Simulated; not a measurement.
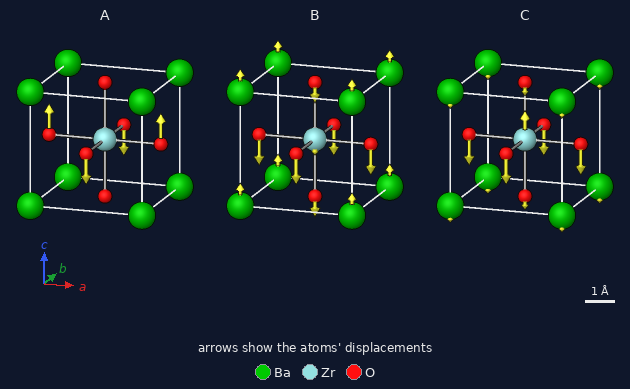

Modes of solid BaZrO3, space group Pm-3m (No. 221), at the zone centre (one member of each degenerate set). Displacements are drawn as yellow arrows; their common scale and sign are arbitrary. Style: ball-and-stick. Shown: the cell of the calculation, slightly off an axis. Only the shorter bonds are drawn.

Theory: DFT PBEsol, scalar-relativistic, plane waves, PAW.

Frequencies are those without the non-analytic (LO–TO) term.

### Which are infrared-active and which Raman-active?

A is T₂u, silent by symmetry (neither infrared- nor Raman-active) (174 cm⁻¹). B is T₁u, infrared-active by symmetry (88 cm⁻¹). C is T₁u, infrared-active by symmetry (188 cm⁻¹). The crystal has a centre of inversion, so no mode is both.

The PBEsol phonon run behind this needed 31 s (wall time) on 2 threads of AMD EPYC 9R45 (Zen 5), with a peak memory of 1 GiB. The host was shared with other jobs. The program was a development build.
